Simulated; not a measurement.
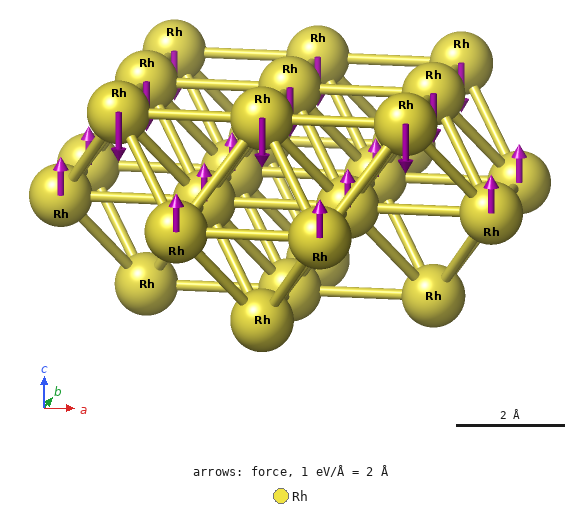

Starting geometry of a slab of composition Rh (cut from the Fm-3m phase) with the computed forces as purple arrows. A ball-and-stick model of the atoms within 5.0 Å of the atom that moves most (axes of the 1 × 3 repeat of the cell, outlined in the plane, without the vacuum), seen from a free direction.

Case: flat (0 0 1) slab. 12 atoms are held fixed.

The calculation used an electronic-structure code, DFT PBE, scalar-relativistic, plane waves, PAW. Set-up: plane-wave cutoff 420 eV; k-point mesh 2 × 12 × 1; occupations gaussian; smearing width 0.1 eV; no spin polarisation; dipole correction; atoms relaxed in a fixed cell; force threshold 0.02 eV/Å; at most 45 steps.

> Is this structure relaxed? If not, where do the atoms go?

It isn't relaxed: the largest force vector, on Rh atoms, is 0.47 eV/Å. The final displacements follow the starting forces only in part (cosine between the two patterns 0.78). Over 2 accepted moves (3 points after the start) the energy falls by 0.101 eV per cell of the calculation. Largest force component left free by the constraints: 0.47 eV/Å at the start, 0.0056 eV/Å at the end. 1 step only repeated the SCF at the same geometry. The largest moves, 0.071 Å, are those of Rh atoms. The cell stays as it was. Some distances before and after: Rh–Rh 2.708 → 2.659 Å. Cost: 5.6 min on 4 threads of Intel(R) Xeon(R) Platinum 8488C (Sapphire Rapids), on a shared host, peak memory 4.9 GiB.
